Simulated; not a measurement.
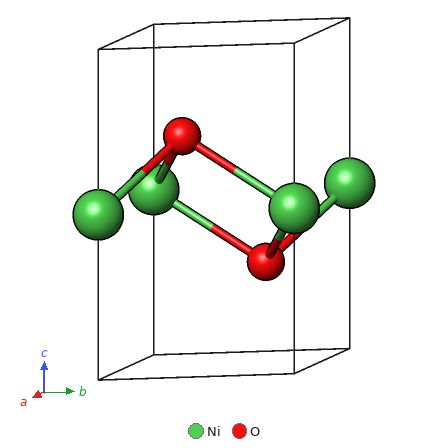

System: NiO₂, space group P-3m1 (No. 164). The picture shows the conventional cell.

Structure:
```cif
data_structure
_symmetry_space_group_name_H-M 'P 1'
_symmetry_Int_Tables_number 1
_cell_length_a 2.7988
_cell_length_b 2.7988
_cell_length_c 4.6183
_cell_angle_alpha 90.000
_cell_angle_beta 90.000
_cell_angle_gamma 120.000
_cell_volume 31.33
loop_
_atom_site_label
_atom_site_type_symbol
_atom_site_fract_x
_atom_site_fract_y
_atom_site_fract_z
_atom_site_occupancy
Ni1 Ni 0.00000 0.00000 0.50000 1
O1 O 0.33333 0.66667 0.29396 1
O2 O 0.66667 0.33333 0.70604 1
```

How it was computed, with an electronic-structure code: plane-wave DFT, collinear spins; energies at scaled volumes of the given cell, shape and fractions fixed, counted from the fit's minimum, third-order Birch-Murnaghan fit. Level: LDA, collinear spin.

- k mesh: 11×11×6
- occupations: Fermi–Dirac
- smearing width: 0.05 eV
- potentials: built-in PAW
- wave cutoff: 420 eV
- density cutoff: 1680 eV

Predict the energy and pressure against volume. The volume takes the values 9.82, 10.03, 10.23, 10.44, 10.65, 10.86, 11.07 Å³/atom.

A third-order Birch–Murnaghan fit gives V0 = 9.86 Å³/atom, B0 = 223 GPa and B′ = 4.5. The energy rises from 0.14 meV/atom at volume 9.82 Å³/atom to 83.68 meV/atom at 11.07 Å³/atom. The pressure falls from 1.05 GPa at volume 9.82 Å³/atom to −19.95 GPa at 11.07 Å³/atom, and changes sign near 9.86 Å³/atom.

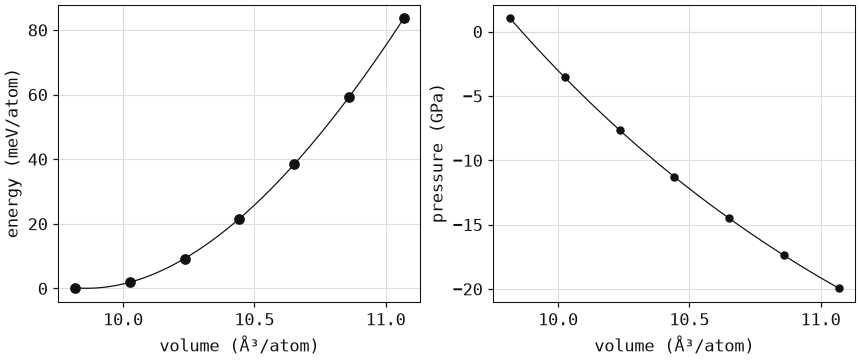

Caveats: the atomic fractions, and in a volume scan the shape, are frozen while scaling, which makes layered, chain and framework solids too stiff.

Time and hardware: a run of the LDA equation of state behind this (3 atoms in its input) took 51 s on one thread of Intel Xeon at 2.3 GHz. The host was shared, and the program was a development build.
